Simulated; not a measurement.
# Calculations on Be

## 1. A change

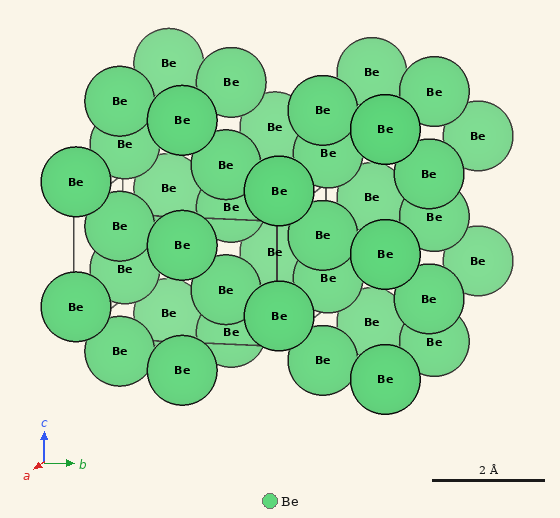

This is a symmetric starting cell of Be. Style: spheres-only. Shown: the cell of the calculation, repeated 2 × 2 × 2 with one cell outlined, slightly off an axis.

Method: DFT PBEsol, scalar-relativistic, plane waves, PAW. Set-up: plane-wave cutoff 420 eV; k-point mesh 10 × 10 × 16; occupations gaussian; smearing width 0.1 eV; no spin polarisation.

The variant: The cell is strained by −4.1 % along c and +1.9 % across it (volume −0.4 %) and atoms are displaced by 0.25 Å relative to the cell. No relaxation follows. The starting cell wasn't computed here and needn't be at equilibrium, so the pressure needn't be due to the change alone.

Question: Predict the response.

Answer: The pressure is 10.8 GPa (not all of it need come from the change, since the unchanged cell can be under pressure at this level too). The principal stresses (compression positive) are 1.0 GPa along c and 15.7 GPa across it. The largest forces, 3 eV/Å, act on 4 Be atoms of the calculation's cell. The forces mostly point back along the displacements (cosine −0.95). Some distances before and after: Be–Be 2.147 → 1.788 Å, Be–Be 2.222 → 2.133 to 2.468 Å, Be–Be 2.281 → 2.188 Å. The space group (tolerance 0.01 Å) goes from P4_2/mnm (No. 136) to P4_2/m (No. 84).

Drawn alike, the variant:

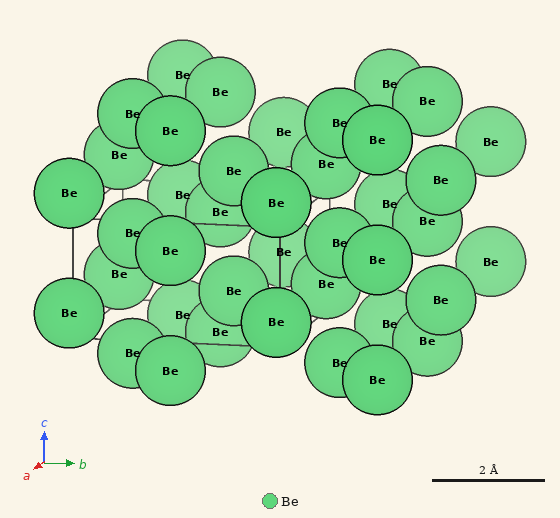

## 2. A change

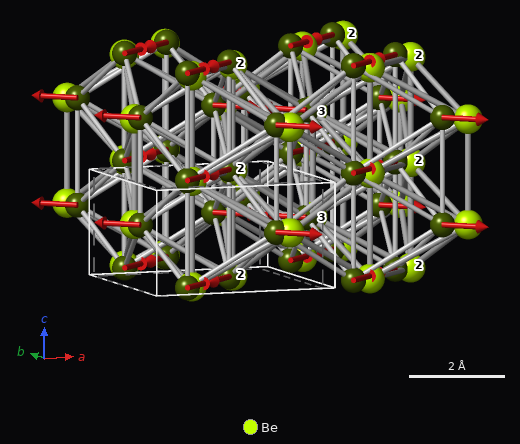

A symmetric starting cell of Be, drawn pale, and a changed version of it, drawn solid. The red arrows show how the atoms are displaced (without the part that the change of the cell carries along), magnified 10 times. Besides, the cell is strained by −1.7 % along c and +7.3 % across it (volume +13.3 %). Style: ball-and-stick. Shown: the cell of the calculation, repeated 2 × 2 × 2 with one cell outlined, slightly off an axis.

Level of theory: DFT PBE, scalar-relativistic, plane waves, PAW. Set-up: plane-wave cutoff 420 eV; k-point mesh 12 × 12 × 18; occupations gaussian; smearing width 0.1 eV; no spin polarisation.

Question: How are the atoms displaced, and what does the calculation give?

Answer: Atoms are displaced by 0.11 Å relative to the cell. No relaxation follows. The starting cell wasn't computed here and needn't be at equilibrium, so the pressure needn't be due to the change alone. Near-neighbour distances before and after: Be–Be 2.222 → 2.363 Å, Be–Be 2.147 → 2.090 Å, Be–Be 2.281 → 2.243 Å. The space group stays P4_2/mnm (No. 136). The pressure is −10.2 GPa (not all of it need come from the change, since the unchanged cell can be under pressure at this level too). The principal stresses (compression positive) are −2.4 GPa along c and −14.1 GPa across it. The largest forces, 0.6 eV/Å, act on 4 Be atoms of the calculation's cell. The forces point straight back along the displacements (cosine −1.00).

## 3. Distortion

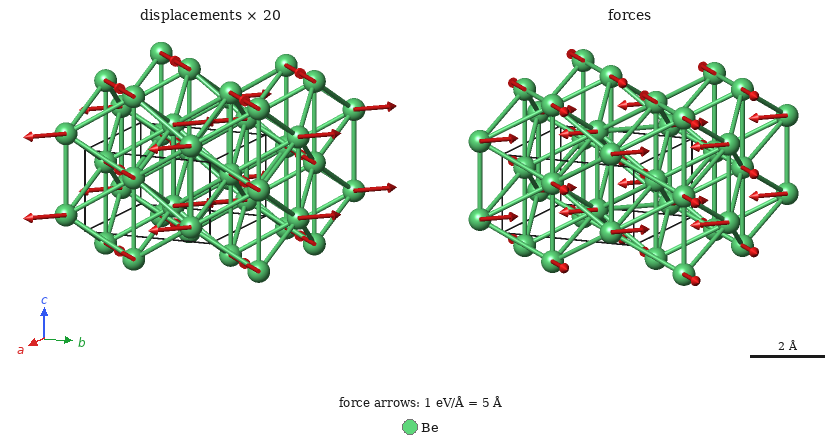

Left: a symmetric starting cell of Be, with red arrows for the displacements applied to it (without the part that the change of the cell carries along). Right: the displaced structure with the computed forces. Besides, the cell is strained by −3.9 % along c and +5.1 % across it (volume +6.2 %). A ball-and-stick model of the cell of the calculation, repeated 2 × 2 × 2 with one cell outlined, seen slightly off an axis.

The calculation used DFT PBEsol, scalar-relativistic, plane waves, PAW. Set-up: plane-wave cutoff 420 eV; k-point mesh 12 × 12 × 18; occupations gaussian; smearing width 0.1 eV; no spin polarisation.

> How do the forces relate to the distortion?

Atoms are displaced by 0.06 Å relative to the cell. No relaxation follows. The starting cell wasn't computed here and needn't be at equilibrium, so the pressure needn't be due to the change alone. The pressure is −6.0 GPa (not all of it need come from the change, since the unchanged cell can be under pressure at this level too). The principal stresses (compression positive) are 6.3 GPa along c and −12.2 GPa across it. The largest forces, 0.23 eV/Å, act on 4 Be atoms of the calculation's cell. The forces point straight back along the displacements (cosine −1.00). Some distances before and after: Be–Be 2.281 → 2.193 Å, Be–Be 2.222 → 2.301 Å, Be–Be 2.147 → 2.131 Å. The space group stays P4_2/mnm (No. 136).

## 4. Distortion

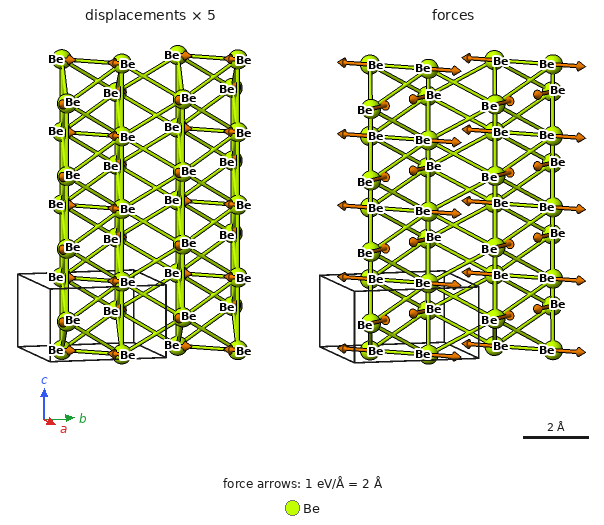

Left: a symmetric starting cell of Be, with orange arrows for the displacements applied to it (without the part that the change of the cell carries along). Right: the displaced structure with the computed forces. Besides, the cell is strained by −1.7 % along c and +7.3 % across it (volume +13.3 %). A ball-and-stick model of the cell of the calculation, repeated 1 × 2 × 4 with one cell outlined, seen slightly off an axis.

These are results of DFT PBE, scalar-relativistic, plane waves, PAW, not measurements. Settings: plane-wave cutoff 420 eV; k-point mesh 12 × 12 × 18; occupations gaussian; smearing width 0.1 eV; no spin polarisation.

### Describe the distortion and the response.

Atoms are displaced by 0.11 Å relative to the cell. No relaxation follows. The starting cell wasn't computed here and needn't be at equilibrium, so the pressure needn't be due to the change alone. The pressure is −10.2 GPa (not all of it need come from the change, since the unchanged cell can be under pressure at this level too). The principal stresses (compression positive) are −2.4 GPa along c and −14.1 GPa across it. The largest forces, 0.6 eV/Å, act on 4 Be atoms of the calculation's cell. The forces point straight back along the displacements (cosine −1.00). Among the bonded contacts that change: Be–Be 2.222 → 2.363 Å, Be–Be 2.147 → 2.090 Å, Be–Be 2.281 → 2.243 Å. The space group stays P4_2/mnm (No. 136).

Wall times with 4 atoms in the input: PBE single point, 4.1 s; PBEsol single point (2 runs), 3.5 to 5 s each. They ran on one thread (processor not recorded). Each time covers all that its run computed. The program was a development build.
